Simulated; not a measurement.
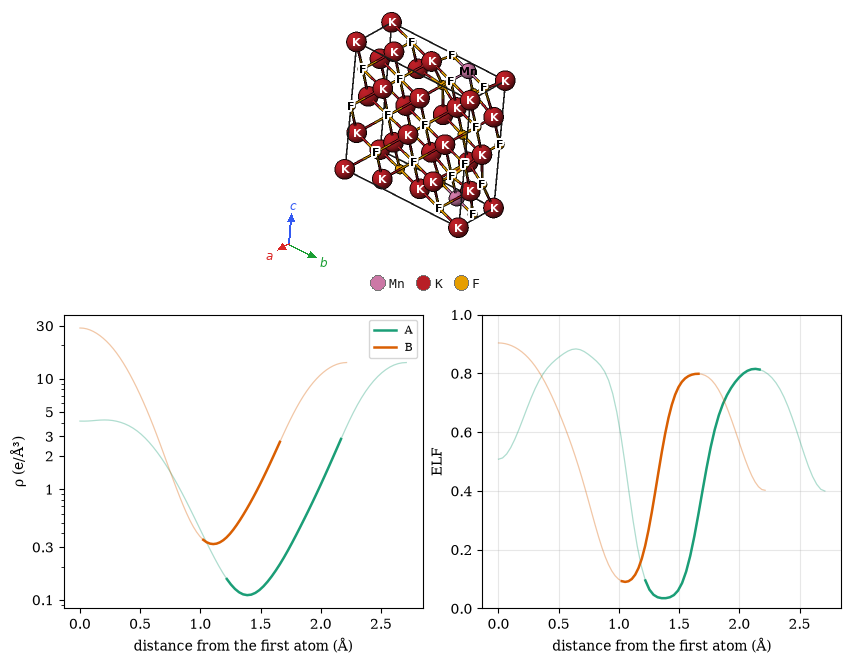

*K15MnF16 (cell charge +1, with a compensating background) (cell with a defect). Valence pseudo-density and ELF along straight lines between neighbouring atoms. Thin, pale parts lie inside the atomic spheres. The structure is drawn too.*

Spin-polarised.

Computed with DFT PBE, scalar-relativistic, plane waves, PAW.

The density is the valence pseudo-density of a PAW calculation; it isn't the true density close to the nuclei.

### Which curve belongs to which contact (K–F and Mn–F)? The first atom named is at distance zero.

Curve A: K–F (2.71 Å): the density is about 0.11 e/Å³ at the midpoint; the ELF is about 0.05 at the midpoint (an ionic contact with no shared pair). Curve B: Mn–F (2.21 Å): the density is about 0.32 e/Å³ at the midpoint; the ELF is about 0.10 at the midpoint (no shared electron pair shows on this line).

Run time: the PBE relaxation behind this (32 atoms in its input) took 63 s of wall time on 4 threads of Arm Neoverse V1, with a peak memory of 2.1 GiB. The host was shared with other jobs. The program was a development build.
